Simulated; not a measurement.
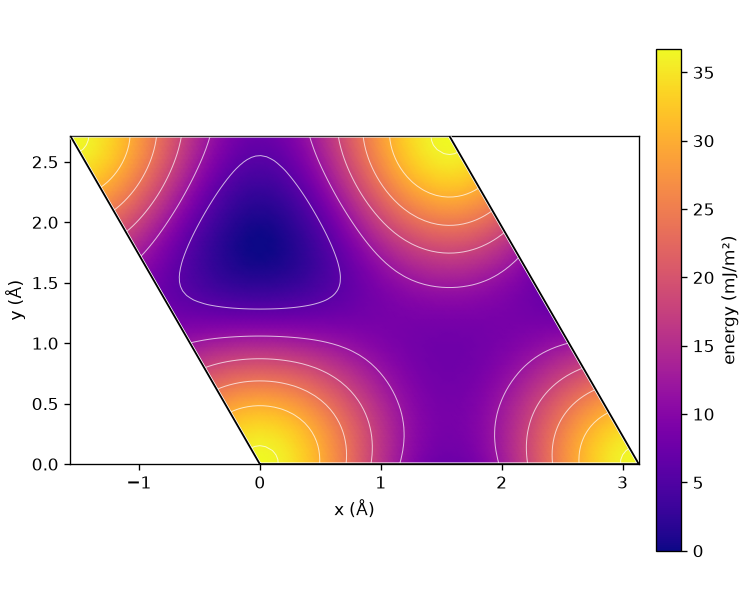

A bilayer of two MoS₂ sheets (1T type) (6 atoms in the cell). 
- The upper layer of a bilayer is slid over the lower one; relaxed at each slide: nothing; the origin of the map has S4 above S3; the distance between the facing planes is held at 3.64 Å.
- Places are given modulo a cell vector. The map is drawn in real space over the plane of the slide.
- The grid has 6 × 6 points; 10 points were computed and 26 follow by symmetry.
- Energies: mJ/m², counted from the lowest grid point.
- At a held distance the lowest stacking need not be the one that binds best once the distance relaxes.
- Computed with an electronic-structure code, DFT PBE+D3(BJ), scalar-relativistic, plane waves, PAW. Settings: cutoff 420 eV, k-mesh 12×12×1, gaussian smearing 0.1 eV, no spin polarisation.

In the figure: a smooth colour map with a few white contour lines, the outline of one cell of the plane. Between grid points the surface is interpolated.

The lowest grid point is at (2/6, 4/6) of the cell vectors. The highest grid point, (0/6, 0/6) of the cell vectors, lies 36.7 mJ/m² above the lowest. Facing atoms of the upper layer at the lowest point: S above Mo of a deeper plane, the Mo behind them above S; at the highest: S above S, the Mo behind them above S.

The scan is repeated with relaxation at each point (the heights of all atoms); all else is set up alike. 

How does the landscape change?

The lowest place stays at (2/6, 4/6) of the cell vectors. The span from the lowest to the highest grid point grows from 36.7 to 234.4 mJ/m². Higher wells of the new map: (4/6, 2/6) of the cell vectors, 39.8 mJ/m² up (that grid point lay 7.8 mJ/m² up before). In the new map: facing atoms of the upper layer at the lowest point: S above Mo of a deeper plane, the Mo behind them above S; at the highest: S above S, the Mo behind them above S. The relaxed distance between the facing planes is 2.72 Å at the lowest and 3.36 Å at the highest point.

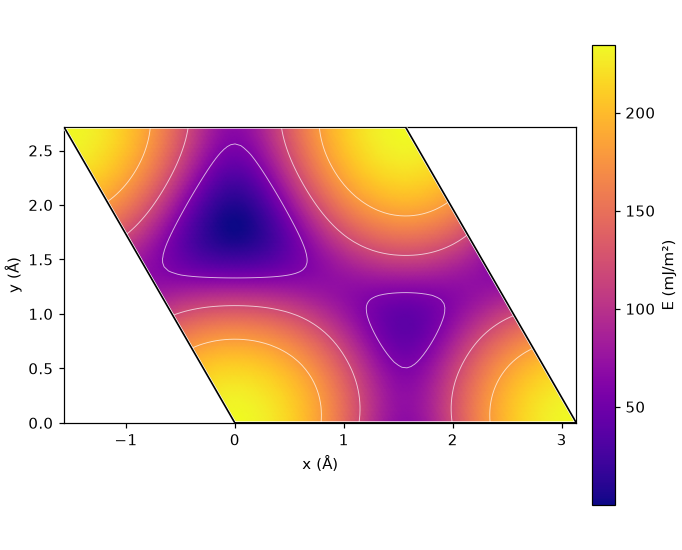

The map after the change, on a colour scale of its own. Drawn: a smooth colour map with a few white contour lines, the outline of one cell of the plane. Between grid points the surface is interpolated.

PAW datasets: the set soft_1.

Time and hardware: of two timed runs behind this (inputs of 6 atoms), the shorter took 4 min of wall time and the longer 9.1 min, on 1 to 2 threads of AMD EPYC 9R45 (Zen 5) or Arm Neoverse N1. Launch command of the longer: `dft run input.yaml --threads 1 --pin off --max-ram 3072MiB --backend cpu --events-out ev --progress --plain --runs-dir out`. The hosts were shared with other jobs. The program was a development build.
